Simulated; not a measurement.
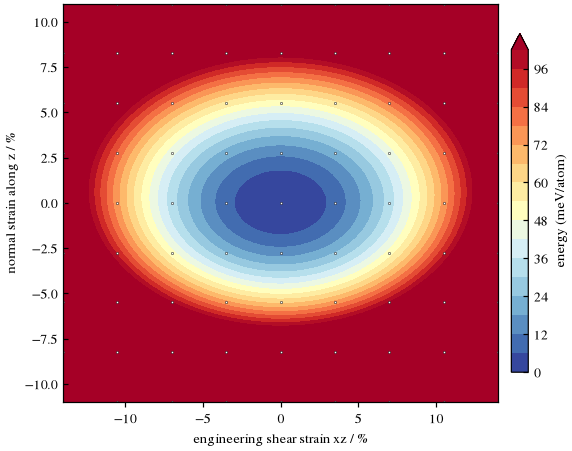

BN (P4_2/mnm, No. 136; 8 atoms in the cell). The energy is mapped over two homogeneous strains (x along [1 0 0], y along [0 1 0], z along [0 0 1] of the conventional cell). First axis: engineering shear strain xz. Second axis: normal strain along z. Nothing is relaxed (fractional coordinates fixed). Grid: 9 × 9 points; 45 points were computed and 36 follow by symmetry. Points are written as (first, second). Energies are in meV/atom, from the lowest grid point. Theory: DFT PBE, scalar-relativistic, plane waves, PAW. Settings: cutoff 520 eV, k-mesh 6×6×10 in the order of the run's cell vectors, gaussian smearing 0.05 eV, no spin polarisation.

Drawn: filled contours, dots at the grid points, one colour for all values above the top of the scale. Between grid points the surface is interpolated.

### Where is the minimum, and how stiff is the crystal against these two strains (in GPa)?

The interpolated minimum is at 0.0 % and 0.0 %. Divided by the cell volume of 49.9 Å³, the second derivatives of the energy there are about 340 GPa along the first strain and 970 GPa along the second, with a cross term of about 0 GPa (clamped ions). Round the minimum the two coordinates are nearly uncoupled.

PAW datasets: the set soft_1.

Time and hardware: the run behind this (8 atoms in its input) took 8.7 min of wall time on 2 threads of Arm Neoverse N1. The command was `dft run input.yaml --threads 2 --pin off --max-ram 4096MiB --backend cpu --events-out ev --progress --plain --runs-dir out`. The host was shared, so the time is rough. The program was a development build.
